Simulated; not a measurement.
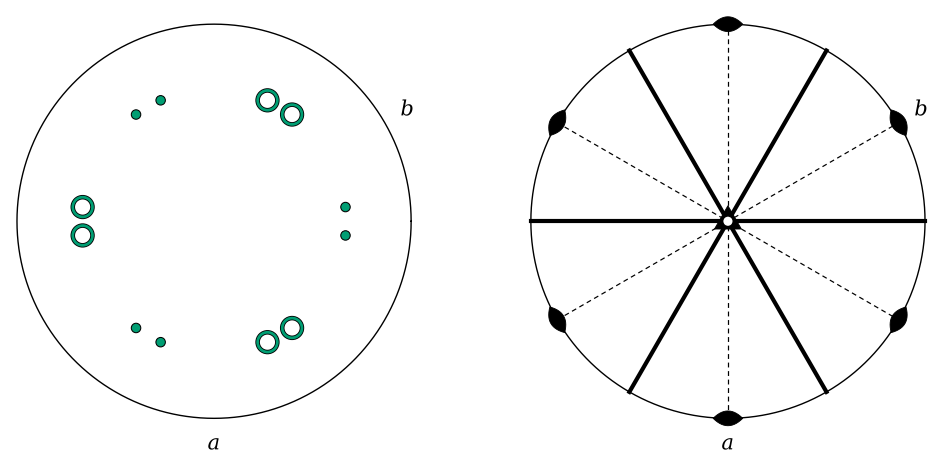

Stereographic projection: filled dots lie in the upper hemisphere, open rings in the lower; heavy lines are mirror planes (a heavy rim: a mirror in the plane of the page); lens, triangle, square and hexagon are 2-, 3-, 4- and 6-fold axes, a lens in an open square is −4, a triangle in an open hexagon −6; thin dashed diameters join the ends of axes that lie in the page; a small open circle marks inversion. The c axis points at the viewer. Left: one general form; right: the symmetry elements. Computed from the symmetry operations of a computed or model structure of composition LiAlO2.

Question: Name the crystal class.

Answer: -3m (D3d), order 12, trigonal system: one threefold axis, three twofold axes, three mirror planes, an inversion centre.

Question: Can such a crystal be piezoelectric, pyroelectric or chiral?

Answer: It is centrosymmetric, so neither piezoelectric nor pyroelectric; it is not chiral.

The PBE cell relaxation behind this (4 atoms in its input) took 7.2 s of wall time on one thread of AMD EPYC 7R13 (Zen 3), with a peak memory of 0.39 GiB. The host was shared with other jobs. The program was a development build.
